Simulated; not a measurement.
## A series of single points on MgS

System: MgS (Imm2, 2 atoms in the cell).
Method: DFT PBE, scalar-relativistic, plane waves, PAW, no spin polarisation.

The 8 runs differ only in the geometry, by a shift of atoms along one path in a fixed cell. The shift s is measured from run 5: Mg1 moves along the Cartesian direction (0.00, −0.71, −0.71). The structure derives from an entry of the Crystallography Open Database.

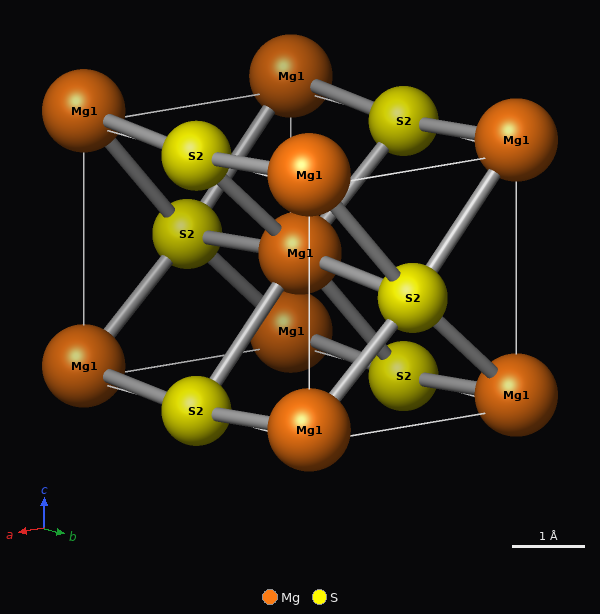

Figure 1. The structure of run 5 (ball-and-stick view of the cell 2 times as large as that of the calculation, set on its symmetry axes, seen at an oblique angle; atoms are numbered from 1 in the order of the input).

## Input of run 5
```yaml
crystal:
  lattice:
    - [0.0, 2.60165, 2.60165]
    - [2.60165, 0.0, 2.60165]
    - [2.60165, 2.60165, 0.0]
  atoms:
    - { symbol: Mg, position: [-0.0509609369, 0.0, 0.0] }
    - { symbol: S, position: [0.5, 0.5, 0.5] }
basis:
  ecutwfc: 420
kpoints:
  mp_grid: { grid: [8, 8, 8] }
hamiltonian:
  xc: pbe
scf:
  occupations: { method: gaussian, width: 0.05 }
output:
  forces: true
  stress: true
  eigenvalues: true
```

Lattice vectors (Å) and fractional positions of run 5:
```
   0.000000    2.601650    2.601650
   2.601650    0.000000    2.601650
   2.601650    2.601650    0.000000
Mg -0.050961 -0.000000  0.000000
S   0.500000  0.500000  0.500000
```

Run 4 differs from it as follows:
```diff
-    - { symbol: Mg, position: [-0.0509609369, 0.0, 0.0] }
+    - { symbol: Mg, position: [-0.0339739579, 0.0, 0.0] }
```

## Results, with one run withheld

```csv
run,shift s of Mg1 (Å),"free energy per atom, from the lowest run given (meV)",pressure (GPa),gap on the mesh (eV),force along the path (eV/Å)
1,−0.6875,202.75,9.41,2.86,1.859
2,−0.4375,43.01,3.24,2.81,0.765
3,−0.1250,0.00,1.29,2.79,−0.175
4,−0.0625,?,?,?,?
5,0.0000,22.48,2.33,2.80,−0.552
6,0.1250,70.53,4.40,2.82,−1.000
7,0.1875,105.79,5.82,2.83,−1.261
8,0.2500,149.59,7.49,2.84,−1.547
```

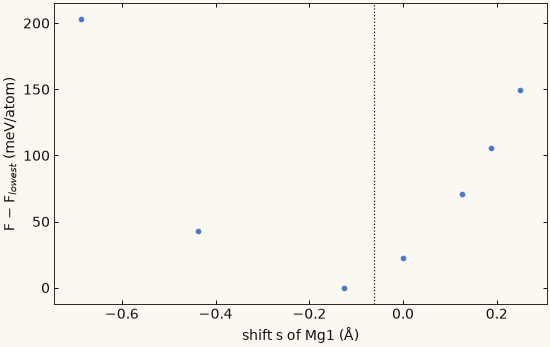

Figure 2. Free energy per atom of the runs given; the dotted line marks run 4.

What should run 4 give?

A cubic polynomial in the coordinate, fitted to the 7 runs given, misses them by at most 3.00 meV per atom. With x = s + 0.0982, it reads F = 0.38806 + 147.91 x + 804.44 x² − 47.39 x³ (meV per atom). At run 4 it gives 6.69 meV per atom, and the run itself gives 8.30. The slope of the fit gives a force −dF/ds of −0.410 eV/Å along the path (summed over the atoms that move), and the printed forces give −0.358 eV/Å. The fit has its minimum at s = −0.1894 Å. The gap on the mesh lies between 2.79 eV (run 3) and 2.86 eV (run 1); run 4 has 2.79 eV. These are gaps of this functional on this mesh, which can miss the band edges; they aren't the measured gap.

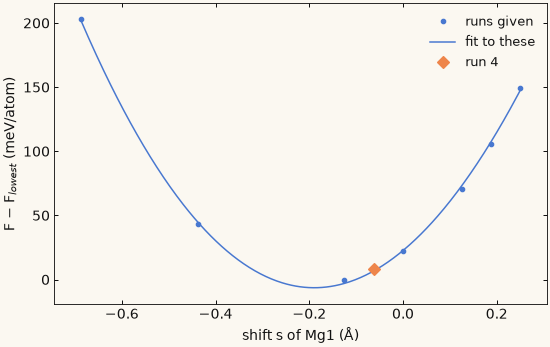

Figure 3. The fit and the withheld run.

## Output, shortened to warnings, some set-up lines, iterations and results (run 4)
```
Basis set: ecut = 420 eV, 701 PW (Γ), exchange–correlation on 50×50×50 points (8 copies of the dense FFT grid, shifted against one another)
Symmetry: 4 space group operations
k-points: 95 of 512 (time reversal used)
Initial density: superposition of atomic densities (neutral atoms: chi_scale 0, normalization atom), corrected by the library's trained network
[...]
SCF iter   1: F=—  HF=-2828.724874 eV  |F-HF|=—  |Δ(HF+E_count)|=         —  Δρ=4.57e-4  dr2=4.98e-5  ethr=1.77e-3  ⟨swp⟩=6.4  Hψ=6883  notcnv=0
SCF iter   2: F=—  HF=-2828.724738 eV  |F-HF|=—  |Δ(HF+E_count)|=   1.36e-4  Δρ=3.39e-4  dr2=5.40e-5  ethr=3.11e-7  ⟨swp⟩=3.0  Hψ=2886  notcnv=0
SCF iter   3: F=—  HF=-2828.724749 eV  |F-HF|=—  |Δ(HF+E_count)|=   1.11e-5  Δρ=1.44e-4  dr2=7.04e-6  ethr=3.11e-7  ⟨swp⟩=2.0  Hψ=1515  notcnv=0
SCF iter   4: F=—  HF=-2828.724752 eV  |F-HF|=—  |Δ(HF+E_count)|=   2.95e-6  Δρ=5.55e-5  dr2=1.33e-6  ethr=4.40e-8  ⟨swp⟩=2.6  Hψ=1563  notcnv=0
SCF iter   5: F=—  HF=-2828.724752 eV  |F-HF|=—  |Δ(HF+E_count)|=   1.29e-7  Δρ=2.87e-5  dr2=4.48e-7  ethr=8.32e-9  ⟨swp⟩=1.1  Hψ=1172  notcnv=0
SCF iter   6: F=-2828.724752 eV  HF=-2828.724752 eV  |F-HF|=4.07e-8  |Δ(HF+E_count)|=   1.40e-7  Δρ=1.00e-5  dr2=5.53e-8  ethr=6.25e-10  ⟨swp⟩=3.3  Hψ=3930  notcnv=0
SCF 1 converged in 6 iterations: F = -2828.724752 eV  dr2 = 5.53e-8
SCF converged after 6 iterations
Free energy (F): -2828.724752 eV
Harris-Foulkes:  -2828.724752 eV  (|F-HF|=4.07e-8)
Internal energy: -2828.724752 eV  (E = F + TS)
E sigma→0 (E₀):  -2828.724752 eV
Fermi energy:    7.783432 eV
--- Per-component energies (eV) ---
  E_band       = -331.748574
  E_kinetic    = 185.396412
  E_local      = -1667.638537  (includes V_loc(G=0)·N_el)
  E_nonlocal   = 123.432547
  E_hartree    = 593.863894
  E_xc         = -127.789103
  E_vxc        = -127.093862  (∫ρ·V_xc dr)
  E_paw        = -893.051254  (= ΣΔE_a)
  E_vpaw       = -33.572741  (= ΣTr[D̂ρ^β])
  E_aug_tail   = -0.000002  (compensation charges beyond the density's cutoff)
  E_ewald      = -1042.938709
  E_smearing   = -0.000000  (= −TS)
  E_closure    = -0.000000  (closes the sum)
  Σ components = -2828.724752   (vs F -2828.724752, Δ=0.00e0)
--- Forces (eV/Å), atoms counted from 1 ---
  atom   1  Mg     0.00000000     0.25281824     0.25281824
  atom   2  S      0.00000000    -0.25283466    -0.25283466
  max |Σ_I F_I| component: 1.64e-5 eV/Å
--- Stress (GPa, compression-positive) ---
        1.037896       0.000000      -0.000000
        0.000000       2.005586      -0.120462
       -0.000000      -0.120462       2.005586
  P = ⅓ Tr σ = 1.6830 GPa (16.830 kbar)
```

Cost: 8 timed runs behind this (PBE single point; inputs of 2 atoms) took 2.9 to 3.9 s of wall time each (median 3.1 s), on one thread (processor not recorded). The program was a development build.
